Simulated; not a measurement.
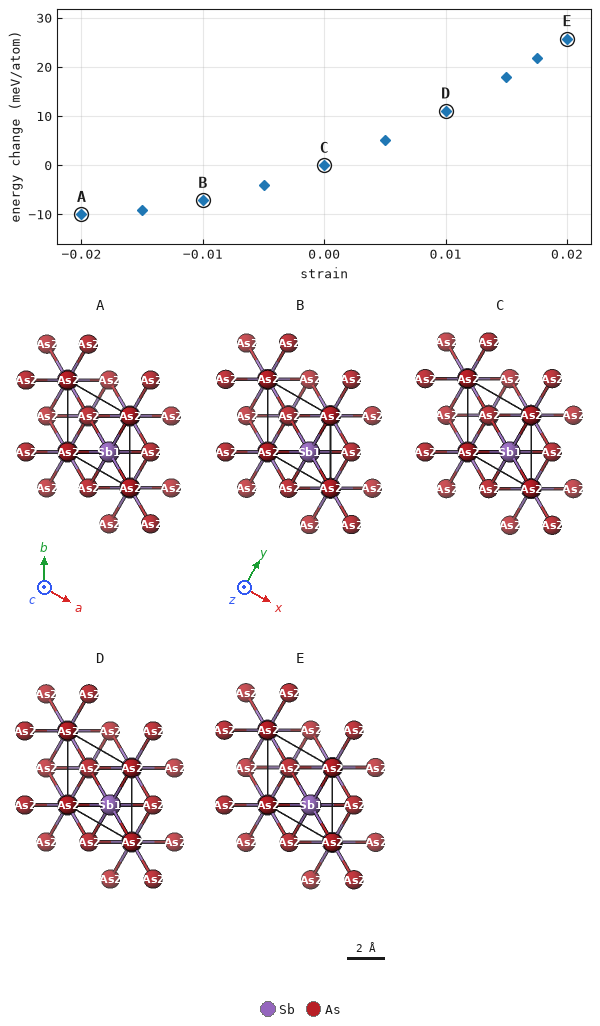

Energy scan for solid SbAs (R-3m), in which the cell is strained equally along x and y, with the atoms kept at their fractional coordinates. x, y and z are the Cartesian axes of the input. The lettered frames are marked on the plot. A ball-and-stick model of the conventional cell (3 times the calculation's cell), repeated 1 × 1 × 1 with one cell outlined, seen along the c axis. Lengths and directions refer to the drawn axes.

Method: DFT PBEsol, scalar-relativistic, plane waves, PAW. (plane-wave cutoff 420 eV; k-point mesh 12 × 12 × 12; occupations gaussian; smearing width 0.15 eV; no spin polarisation). Energies (free energies at the smearing named) are counted from the cell as listed in its source, which wasn't relaxed.

**Describe the profile.**

The lowest computed point lies at the strain −0.02 (−10.0 meV/atom). The energy is still falling at the end of the range, so the minimum along this coordinate lies there or beyond. At the ends of the scan the energy is −10.0 meV/atom (−0.02) and 25.8 meV/atom (0.02). The unrelaxed reference is under a pressure of −4.1 GPa, which tilts the curve. The distortion keeps the space group R-3m. At the strain −0.02 the cell of the drawing goes a 4.025 → 3.945 Å, b 4.025 → 3.945 Å.

Run times: 10 of the runs behind this (PBEsol single point; inputs of 2 atoms) took 9.1 to 13 s of wall time each (median 10 s), on one thread of Arm Neoverse V1. Launch command: `dft run input.yaml --threads 1 --pin off --max-ram 2560MiB --backend cpu --events-out ev --progress --plain --runs-dir out`. The hosts were shared, and the program was a development build.
